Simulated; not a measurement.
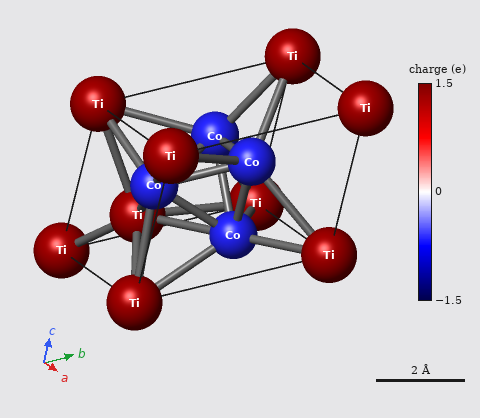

Crystal structure, ball-and-stick style, seen slightly off an axis. Atoms at the boundary of the simulation cell (the box) are drawn once for each face, edge or corner they touch. The atoms of this TiCo₂ cell are coloured by their Bader charge.

Run with an electronic-structure code, DFT PBE, scalar-relativistic, plane waves, PAW and these settings: a kinetic-energy cutoff of 420 eV, k-points on a 10×10×10 grid, Gaussian smearing of 0.1 eV, collinear spins. The state is ferrimagnetic.

### Which way does the charge move?

Most positive: Ti; most negative: Co. Charges: about Ti +1.3 e; Co -0.6 e.

The cell started as a structure as deposited in the Crystallography Open Database. Earlier steps of the study may have refined or changed the cell and positions. It went into a calculation with the program.

Timing: the run behind this (6 atoms in its input, 2 SCF iterations) took 39 s of wall time on one thread of AMD EPYC 9R45 (Zen 5), with a peak memory of 0.73 GiB. The host was shared, and the program was a development build.
